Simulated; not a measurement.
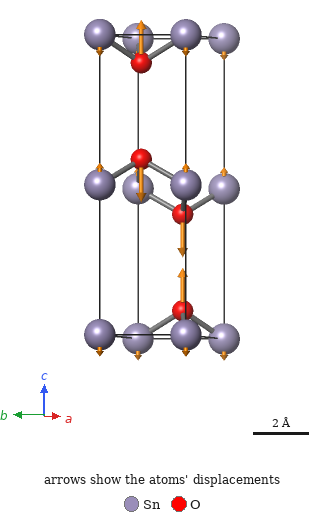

One vibrational mode of crystalline SnO2 at the zone centre. The orange arrows give the relative displacements of the atoms. Style: ball-and-stick. Shown: the cell of the calculation, from a free direction.

The calculation used an electronic-structure code, DFT r2SCAN, scalar-relativistic, plane waves, PAW.

Input file:
```yaml
crystal:
  lattice:
    - [3.1886189635, 0.0, 0.0]
    - [-1.5943094818, 2.7614250254, 0.0]
    - [0.0, 0.0, 11.109415483]
  atoms:
    - { symbol: Sn, position: [0.0, 0.0, 0.5] }
    - { symbol: Sn, position: [0.0, 0.0, 0.0] }
    - { symbol: O, position: [0.6666666667, 0.3333333333, 0.4107672637] }
    - { symbol: O, position: [0.6666666667, 0.3333333333, 0.0892327363] }
    - { symbol: O, position: [0.3333333333, 0.6666666667, 0.5892327363] }
    - { symbol: O, position: [0.3333333333, 0.6666666667, 0.9107672637] }
basis:
  ecutwfc: 500
kpoints:
  mp_grid: { grid: [12, 12, 2] }
hamiltonian:
  xc: r2scan
scf:
  occupations: { method: gaussian, width: 0.05 }
output:
  eigenvalues: true
phonons:
  method: fd
  supercell: [1, 1, 1]
  amplitude: 0.02
  eigenvectors: true
  dielectric: false
```

Run as
```bash
dft run input.yaml --threads 2 --pin off --max-ram 5120MiB --backend cpu --events-out ev --progress --plain --runs-dir out
```

Frequencies are those without the non-analytic (LO–TO) term.

Describe the mode and give its frequency.

Answer. This is the B₂u mode at 16.9 THz, the highest optical level, silent by symmetry (neither infrared- nor Raman-active). All motion is along c; atoms of one kind move against one another, with no net shift of any sublattice; the kinetic energy is shared as O 79 %, Sn 21 %.

Limits of the set-up: without a dispersion correction the spacing of layers or molecules that only dispersion holds together is unreliable.

The r2SCAN phonon run behind this needed 2.1 min of wall time on 2 threads of Arm Neoverse V1, with a peak memory of 1.2 GiB. The host was shared, and the program was a development build.
